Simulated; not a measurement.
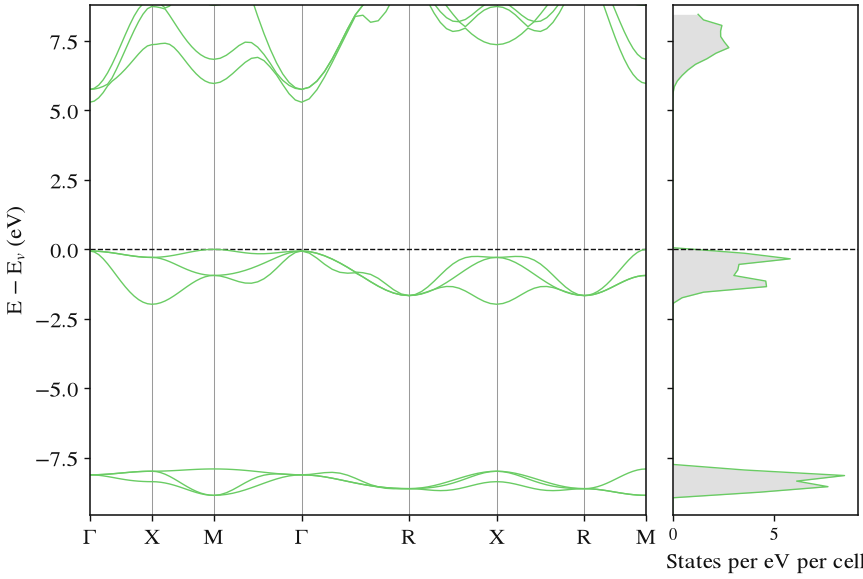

Band structure and density of states. Energies are counted from the top of the valence band. The path runs straight from each named point to the next.

Which system does the plot belong to?
A. HfB, space group Fm-3m (No. 225), 2 atoms in the cell, volume scaled by 1.02; LDA
B. RbCl, space group Pm-3m, 2 atoms in the cell; LDA
C. YSe, space group R-3m (No. 166), 2 atoms in the cell, equal xy, yz and zx shear strains of +2 %; LDA

B. The bands leave a gap. The gap along this path is 5.30 eV and indirect, from the valence-band top at M to the conduction-band bottom at Γ; the smallest direct gap is 5.36 eV, at Γ. The top valence level at M is a single band, not degenerate (spin aside). The direct gaps are 5.36 eV at Γ, 7.66 eV at X and 5.97 eV at M. A simple cubic lattice: the path Γ–X–M–Γ–R–X–R–M runs through the special points of its Brillouin zone.

Method: DFT, LDA, PAW with the program's default frozen-core files, scalar-relativistic, no spin polarisation, 7×7×7 k mesh, 420 eV cutoff, Fermi-Dirac smearing of 0.02 eV.

Run times: 3 timed runs behind this (inputs of 2 atoms) took 12 to 29 s of wall time each, on one thread of various Arm Neoverse and Intel Xeon processors. The hosts were shared, so the times are rough. The program was a development build.
